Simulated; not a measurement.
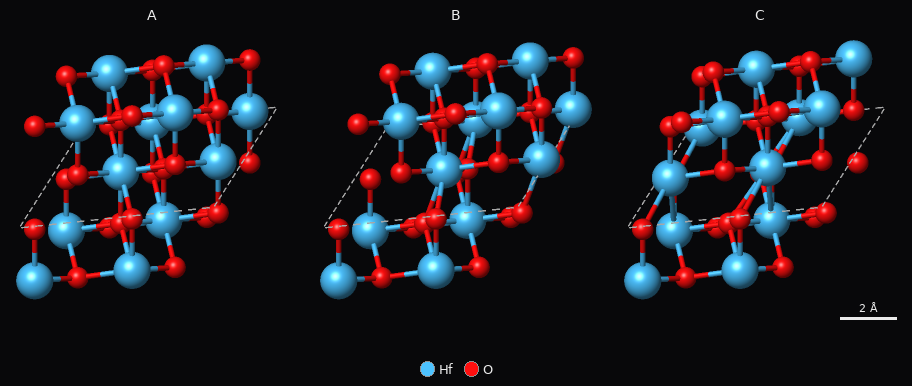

Frames of a one-coordinate scan of solid HfO$_{2}$ (Fm-3m). A ball-and-stick model of the layers on both sides of the dashed plane, seen obliquely from above.

Level of theory: DFT PBE, scalar-relativistic, plane waves, PAW. Settings: plane-wave cutoff 420 eV; k-point mesh 7 × 7 × 3; occupations gaussian; smearing width 0.05 eV; no spin polarisation. Energies (free energies at the smearing named) are counted from the relaxed crystal.

Which coordinate changes from frame to frame?

Answer. The crystal above a cut along the (1 1 1) plane of the conventional cell (between a plane of O below and one of Hf above, 0.74 Å apart) is slid rigidly by fractions of an in-plane lattice vector 3.60 Å long (a generalised stacking fault). In the frames the slip is 0.00 (A), 0.20 (B), 0.40 (C). One cut stands in each cell, which starts 8.8 Å high; nothing is relaxed, and the dashed outline marks the cut. Their energies are 0 mJ/m², 4255 mJ/m², 23291 mJ/m².

Run times: 6 of the runs behind this (PBE single point; inputs of 9 atoms) needed 3.9 to 37 s of wall time each (median 25 s), on 2 threads of Intel Xeon Platinum 8375C (Ice Lake). The hosts were shared, so the times are rough. The program was a development build.
